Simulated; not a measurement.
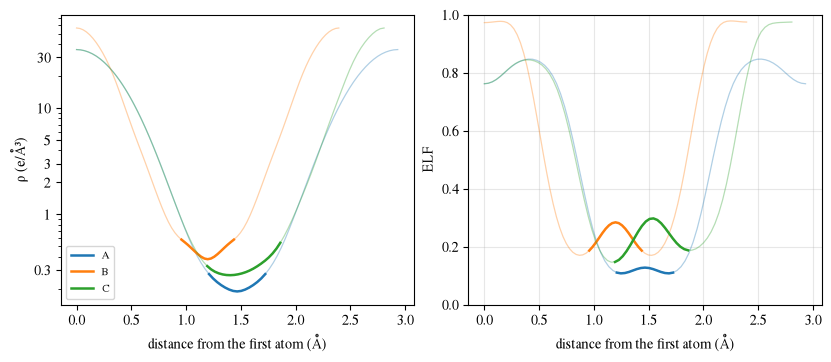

HfCo2. Valence charge density (pseudo) and ELF along straight lines between neighbouring atoms. Thin, pale parts lie inside the atomic spheres.

Space group Fd-3m; spin-polarised.

Computed with an electronic-structure code, DFT PBEsol, scalar-relativistic, plane waves, PAW.

In a PAW calculation such maps are meaningful between the atoms, not at the nuclei.

Input

```
crystal:
  lattice:
    - [0.0, 3.438811213, 3.438811213]
    - [3.438811213, 0.0, 3.438811213]
    - [3.438811213, 3.438811213, 0.0]
  atoms:
    - { symbol: Hf, position: [0.5, 0.5, 0.5], spin: -0.12 }
    - { symbol: Hf, position: [0.75, 0.75, 0.75], spin: -0.12 }
    - { symbol: Co, position: [0.125, 0.125, 0.125], spin: 0.74 }
    - { symbol: Co, position: [0.625, 0.125, 0.125], spin: 0.74 }
    - { symbol: Co, position: [0.125, 0.125, 0.625], spin: 0.74 }
    - { symbol: Co, position: [0.125, 0.625, 0.125], spin: 0.74 }
basis:
  ecutwfc: 420
kpoints:
  mp_grid: { grid: [10, 10, 10] }
hamiltonian:
  xc: pbesol
scf:
  occupations: { method: gaussian, width: 0.1 }
output:
  forces: true
  stress: true
  eigenvalues: true
  populations: true
  write_density: true
  write_potential: true
  elf: true
  volumetric_format: npy
magnetization:
  spin_polarized: true
relax:
  adjacent_minimum: "off"
  f_tol: 0.01
  max_steps: 60
  cell: { stress_tol: 0.1 }
```

Launched as:

```sh
dft run input.yaml --threads 1 --pin off --max-ram 2560MiB --backend cpu --events-out ev --progress --plain --runs-dir out
```

Below, planes, directions and counts refer to the conventional cell (a = 6.77 Å, b = 6.77 Å, c = 6.77 Å, α = 90.00°, β = 90.00°, γ = 90.00°).

The fields are those of the run's last geometry, not of the input's.

Question: Which curve belongs to which contact (Co–Co, Hf–Co and Hf–Hf)? The first atom named is at distance zero.

Answer: Curve A: Hf–Hf (2.93 Å): the density is about 0.19 e/Å³ at the midpoint; the ELF is about 0.15 at the midpoint: no localised pair shows between them. Curve B: Co–Co (2.39 Å): ρ at the midpoint is about 0.38 e/Å³; the ELF is about 0.30 at the midpoint; no localised pair shows between them. Curve C: Hf–Co (2.81 Å): ρ is about 0.27 e/Å³ halfway; the ELF is about 0.25 at the midpoint: no localised pair shows between them.

Timing: the PBEsol cell relaxation behind this (6 atoms in its input) needed 6.1 min (wall time) on one thread of Arm Neoverse V1, with a peak memory of 0.73 GiB. The host was shared, and the program was a development build.
